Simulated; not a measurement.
System: Ru, space group P6_3/mmc (No. 194).

Starting cell:
```xyz
8
Lattice="1.3448 -2.3292 0.0000 0.0000 0.0000 -4.2519 8.0686 4.6584 0.0000" Properties=species:S:1:pos:R:3 pbc="T T T"
Ru    7.3962    2.7174   -3.1889
Ru    0.6724    0.3882   -3.1889
Ru    3.3619    0.3882   -3.1889
Ru    4.7067    2.7174   -3.1889
Ru    7.3962    4.2702   -1.0630
Ru    2.0171   -0.3882   -1.0630
Ru    3.3619    1.9410   -1.0630
Ru    6.0514    1.9410   -1.0630
```

Computed with an electronic-structure code: rigid slide of a crystal across a plane by tilting cell vector c, one fault a cell, unrelaxed, by plane-wave density functional theory with PAW datasets, free energies less that of the undisturbed cell; scalar-relativistic. Level: PBEsol, no spin polarisation.

- wave cutoff: 420 eV
- k mesh: 22×14×7
- occupations: Gaussian
- smearing width: 0.15 eV
- k shift: (0, 0, 0) (mesh steps)
- start: relaxed
- height of the cut: 0 (fraction of cell vector c)
- slip vector: (1, -1) (multiples of cell vectors a and b)

What does the calculation give for the fault energy and shear traction against slip? The slip takes the values 0.0000, 0.1667, 0.3333, 0.5000.

The highest fault energy among the points, a lower bound to the barrier to rigid slip along this vector, is 6940 mJ/m² at slip 0.5, half-way along the vector; no local minimum, hence no metastable fault, shows among the points. The shear traction goes from 0.00 GPa at slip 0.0000 to 0.00 GPa at 0.5000, not monotonically, with a high of 44.03 GPa at 0.1667.

| slip (fraction of the slip vector) | fault energy (mJ/m²) | shear traction (GPa) |
| --- | --- | --- |
| 0.0000 | 0.0 | 0.00 |
| 0.1667 | 2538.2 | 44.03 |
| 0.3333 | 5714.7 | 30.20 |
| 0.5000 | 6937.9 | 0.00 |

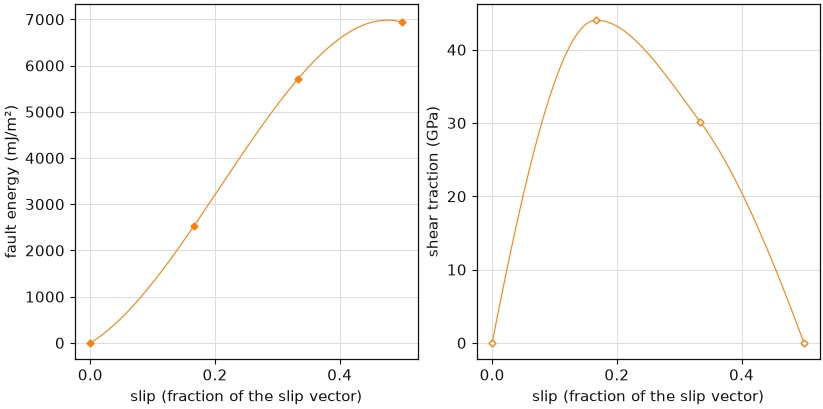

Caveats: atoms far too close at some points of the scan.

Run times: 4 of the runs behind this (PBEsol single point; inputs of 8 atoms) took 74 s to 5 min of wall time each, on 2 threads of Arm Neoverse V2. Launch command: `dft run input.yaml --threads 2 --pin off --max-ram 5120MiB --backend cpu --events-out ev --progress --plain --runs-dir out`. The hosts were shared, so the times are rough. The program was a development build.
